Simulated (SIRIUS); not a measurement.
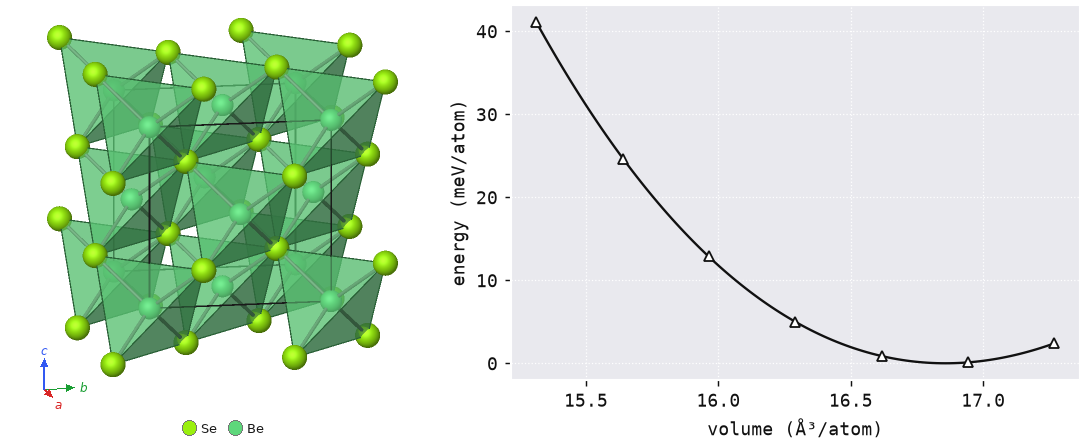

Plotted: energy against volume for BeSe, space group F-43m (No. 216). The conventional cell is drawn beside the plot.

Cell as given: a = 3.585 Å, b = 3.585 Å, c = 3.585 Å, α = 60.00°, β = 60.00°, γ = 60.00°; 2 atoms.

Method: all-electron LAPW DFT, no spin polarisation; energies at scaled volumes of the given cell, shape and fractions fixed, counted from the fit's minimum, third-order Birch-Murnaghan fit (SIRIUS 7.12.0). Level: PBEsol.

k mesh 9×9×9; occupations Fermi–Dirac; smearing width 0.05 eV; potentials all electron FP LAPW; program settings basis apw+lo standard, gk cutoff 3.77 1/bohr, pw cutoff 20 1/bohr.

This calculation gives: equilibrium volume 16.86 Å³/atom and bulk modulus 79.6 GPa.

Now Se is replaced by Te on all its sites, which gives BeTe in the same structure. Predict the effect.

The equilibrium volume rises from 16.86 to 22.00 Å³/atom (+30 %) and the bulk modulus falls from 79.6 to 60.5 GPa (−24 %).

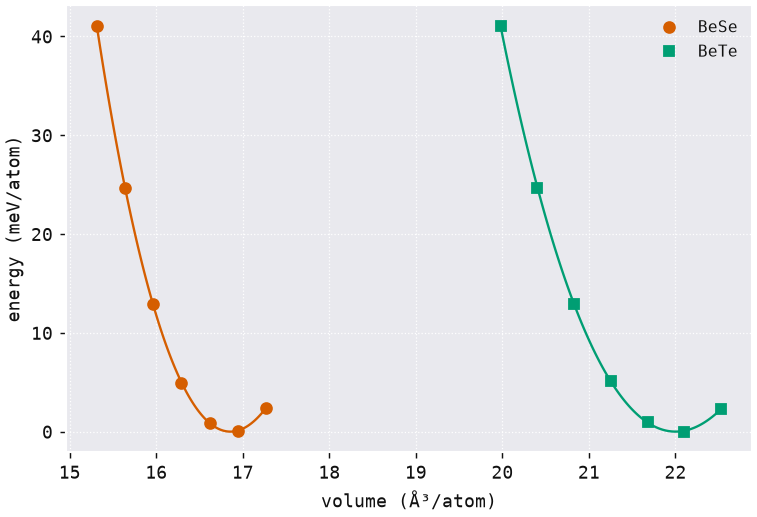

The two results together.

V0 and the bulk modulus come from third-order Birch–Murnaghan fits.

Cost: of two timed runs behind this (PBEsol equation of state; inputs of 2 atoms), the shorter needed 3.2 min of wall time and the longer 3.7 min, on one thread of Arm Neoverse V2 or Intel Xeon 6975P-C (Granite Rapids). The hosts were shared with other jobs.
